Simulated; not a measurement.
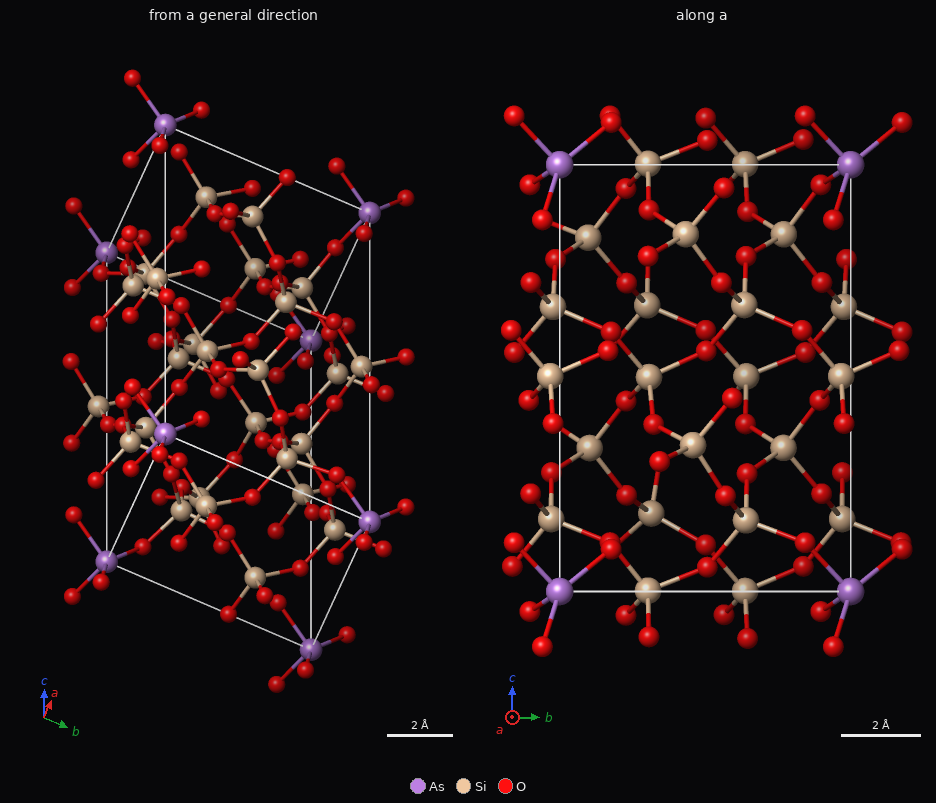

View from a general direction and along the a axis, drawn as a ball-and-stick model. The wireframe shows the simulation cell. A few atoms beyond the faces are included.

The bonds drawn are As–O up to 2.15 Å, O–Si up to 2.05 Å (cut-off distances).

The composition is Si$_{17}$AsO$_{36}$.

**What lies around Si?**

Each Si has four O in a distorted tetrahedral arrangement at about 1.6 Å.

**What lies around As?**

Each As has four O at about 1.8 to 1.9 Å.

**Describe the connectivity.**

The bonds build a three-dimensional framework.

The starting point was a measured structure from the Crystallography Open Database, repeated into a supercell with a point defect put in. The atoms were relaxed in a fixed cell with DFT, PBE, plane-wave PAW, scalar-relativistic.

Timing: a run of the calculation behind this (54 atoms in its input) took 12 min of wall time on 4 threads of Intel Xeon Platinum 8488C (Sapphire Rapids), with a peak memory of 4.4 GiB. The host was shared, and the program was a development build.
